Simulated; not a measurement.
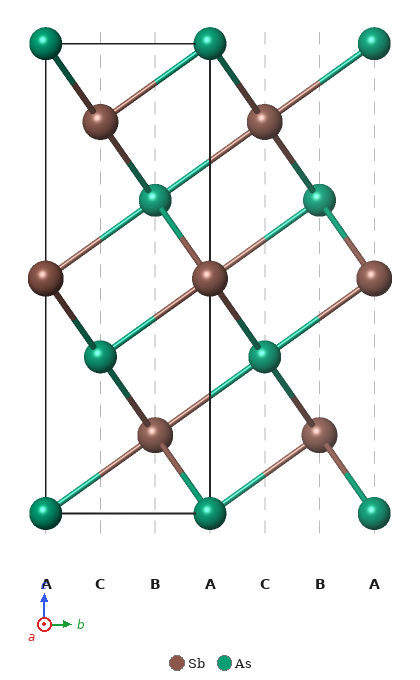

Projection along an edge of the hexagonal mesh, stacking direction c upwards. The dashed lines mark the three columns A (0, 0), B (1/3, 2/3) and C (2/3, 1/3). The sequence starts with the first layer at or above the cell's origin.

System SbAs; source of the atomic positions: the end point of a relaxation at fixed volume with the program, DFT PBEsol, scalar-relativistic, plane waves, PAW.

Give the sequence of layers in one repeat, with element and column.

Answer. As(A) – Sb(B) – As(C) – Sb(A) – As(B) – Sb(C) (six layers in 10.00 Å).

How are the As and Sb layers alone stacked?

Answer. As and Sb layers alone: ABCABC, the cubic type.

Time and hardware: the PBEsol fixed-volume relaxation behind this (2 atoms in its input) took 6.2 s of wall time on 4 threads (processor not recorded). The program was a development build.
